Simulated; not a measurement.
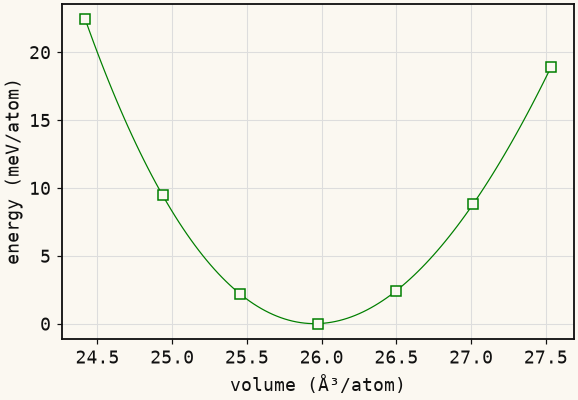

The picture above shows the energy against volume for SnSeS, space group P3m1 (No. 156).

The given structure:
```yaml
crystal:
  lattice:
    - [3.76020, 0.00000, 0.00000]
    - [-1.88010, 3.25643, 0.00000]
    - [0.00000, 0.00000, 6.36403]
  atoms:
    - { symbol: Sn, position: [0.33333, 0.66667, 0.00765] }
    - { symbol: Se, position: [0.00000, 0.00000, 0.75771] }
    - { symbol: S, position: [0.66667, 0.33333, 0.23464] }
```

How it was computed, with an electronic-structure code: plane-wave DFT, no spin polarisation; energies at scaled volumes of the given cell, shape and fractions fixed, counted from the fit's minimum, third-order Birch-Murnaghan fit. Level: r2SCAN.

k mesh 8×8×4; occupations Fermi–Dirac; smearing width 0.05 eV; potentials built-in PAW; wave cutoff 500 eV; density cutoff 2000 eV.

This calculation gives: equilibrium volume 25.95 Å³/atom and bulk modulus 70.4 GPa.

Now the level changes from r2SCAN to LDA. The second calculation uses wave cutoff 420.0 eV. What happens?

The equilibrium volume falls from 25.95 to 25.10 Å³/atom (−3.3 %) and the bulk modulus rises from 70.4 to 72.9 GPa (+3.6 %).

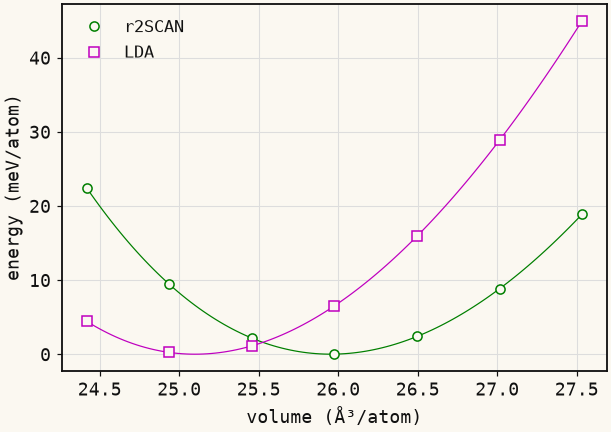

The two results together.

For both, limits of the calculation: the atomic fractions, and in a volume scan the shape, are frozen while scaling, which makes layered, chain and framework solids too stiff.

V0 and the bulk modulus come from third-order Birch–Murnaghan fits.

Wall-clock times with 3 atoms in the input: LDA single point (7 runs), 3.3 to 5.1 s each; r2SCAN single point (7 runs), 6.5 to 8.6 s each; LDA equation of state, 26 s; r2SCAN equation of state, 52 s. They ran on one thread of Intel Xeon at 2.3 GHz. This isn't a like-for-like benchmark. The hosts were shared with other jobs. The program was a development build.
